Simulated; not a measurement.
This input was run:

```
crystal:
  lattice:
    - [0.0, 3.065, 3.065]
    - [3.065, 0.0, 3.065]
    - [3.065, 3.065, 0.0]
  atoms:
    - { symbol: Sn, position: [0.0, 0.0, 0.0] }
    - { symbol: Sb, position: [0.5, 0.5, 0.5] }
kpoints:
  mp_grid: { grid: [10, 10, 10] }
  band_path:
    path:
      - [0.0, 0.0, 0.0]
      - [0.5, 0.0, 0.5]
      - [0.625, 0.25, 0.625]
      - [0.375, 0.375, 0.75]
      - [0.0, 0.0, 0.0]
      - [0.5, 0.5, 0.5]
      - [0.5, 0.25, 0.75]
      - [0.5, 0.0, 0.5]
    npoints: 8
scf:
  occupations: { method: fermi_dirac, width: 0.05 }
hamiltonian:
  xc: pbe
  pseudopotentials: { kind: paw }
output:
  forces: true
  stress: true
  eigenvalues: true
  efg: { contact_densities: true }
  populations: true
  bader: true
  dos: { projected: true, de: 0.2, e_range: [-14, 8] }
```

What does the calculation give for the electronic structure? The path is Γ–X–U–K–Γ–L–W–X.

A metal: 2 bands cross the Fermi level along this path. Bands cross the Fermi level on Γ–X, U–K, K–Γ, Γ–L and W–X, and not on X–U and L–W. At L the nearest levels lie 0.16 eV below and 0.94 eV above the Fermi level.

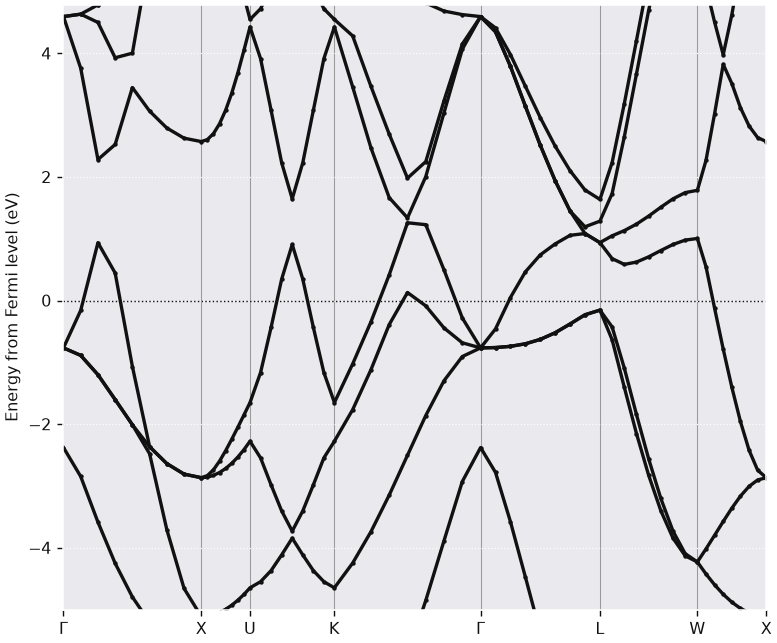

Band structure. Energies are counted from the Fermi level. The path runs straight from each named point to the next.

Time and hardware: the calculation behind this (2 atoms in its input) needed 13 s of wall time on one thread (processor not recorded). The program was a development build.
